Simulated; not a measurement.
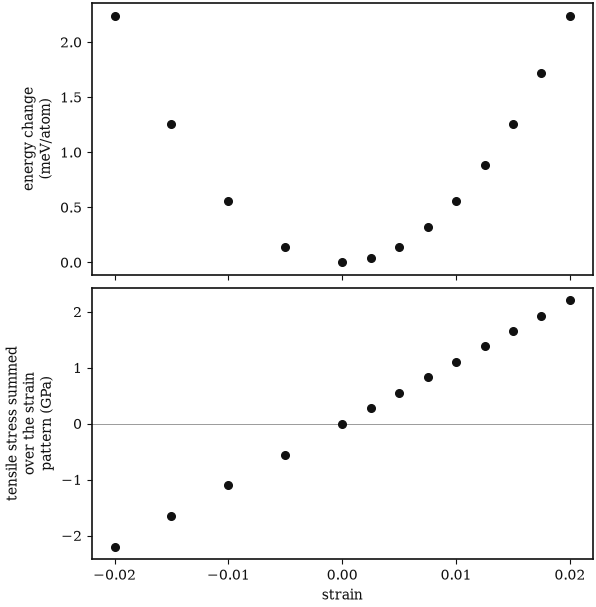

Caption: Energy change and tensile stress summed over the strain pattern against strain for TiAl, space group P4/mmm (No. 123).

The points at strain −0.015, −0.005, 0.01 and 0.02 follow from computed ones by symmetry.

The energy change is 2.24 meV/atom at strain −0.0200 and 2.24 meV/atom at 0.0200; the lowest computed point is at strain 0.0000 (0.00 meV/atom). The tensile stress summed over the strain pattern rises from −2.205 GPa at strain −0.0200 to 2.205 GPa at 0.0200, and changes sign near 0.0000. The slope of stress against strain at the start, which at zero pressure is the clamped-ion constant C44, is 110 GPa. The tensile stress at start is 0 GPa.

Calculation: homogeneous strain of a crystal along one Voigt pattern with engineering shear, fractional coordinates fixed, by plane-wave density functional theory with PAW datasets, free energies less that of the undisturbed cell; scalar-relativistic. Level: PBE, no spin polarisation.

```json
{"setting": "wave cutoff", "value": "420 eV"}
{"setting": "k mesh", "value": "16×16×12"}
{"setting": "occupations", "value": "Gaussian"}
{"setting": "smearing width", "value": "0.15 eV"}
{"setting": "k shift", "value": "(0, 0, 0) (mesh steps)"}
{"setting": "start", "value": "as given"}
{"setting": "strain pattern", "value": "(0, 0, 0, 1, 0, 0) (xx yy zz yz xz xy with engineering shear)"}
```

The given structure:
```
CELL_PARAMETERS angstrom
2.83730 0.00000 0.00000
0.00000 2.83730 0.00000
0.00000 0.00000 4.05910
ATOMIC_POSITIONS crystal
Ti 0.00000 0.00000 0.00000
Al 0.50000 0.50000 0.50000
```

Keep in mind: reference crystal is not relaxed.

Run times: 9 of the runs behind this (PBE single point; inputs of 2 atoms) took 17 to 20 s of wall time each (median 18 s), on one thread of Intel Xeon Platinum 8259CL (Skylake/Cascade Lake). Launch command: `dft run input.yaml --threads 1 --pin off --max-ram 2560MiB --backend cpu --events-out ev --progress --plain --runs-dir out`. The hosts were shared, so the times are rough. The program was a development build.
